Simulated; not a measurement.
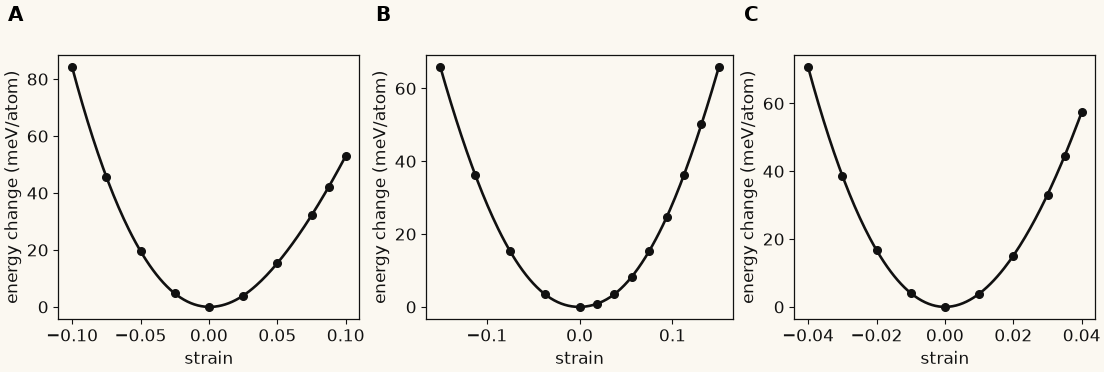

Each panel shows the energy change against strain for one of these solids: Al, Fm-3m (No. 225), 15.6 Å³/atom, strain pattern [0, 0, 1, 0, 0, 0]; P, Pm-3m (No. 221), 13.7 Å³/atom, strain pattern [0, 0, 0, 0, 0, 1]; WSe₂, P6_3/mmc (No. 194), 18.7 Å³/atom, strain pattern [1, 1, 0, 0, 0, 0].

Calculation: homogeneous strain of a crystal along one Voigt pattern with engineering shear, fractional coordinates fixed, by plane-wave density functional theory with PAW datasets, free energies less that of the undisturbed cell, pressure positive in compression; scalar-relativistic. Level: PBEsol with D3(BJ), no spin polarisation.

### Match the panels to the solids.

A is Al (energy change from 0.00 meV/atom to 84.20 meV/atom); B is P (energy change from 0.00 meV/atom to 65.83 meV/atom); C is WSe₂ (energy change from 0.00 meV/atom to 70.69 meV/atom).

Run times: 28 of the runs behind this (PBEsol+D3(BJ) single point) took 1.9 to 14 s of wall time each (median 8.7 s), on one thread of Intel Xeon 6975P-C (Granite Rapids) or Intel Xeon Platinum 8488C (Sapphire Rapids). The hosts were shared, so the times are rough. The program was a development build.
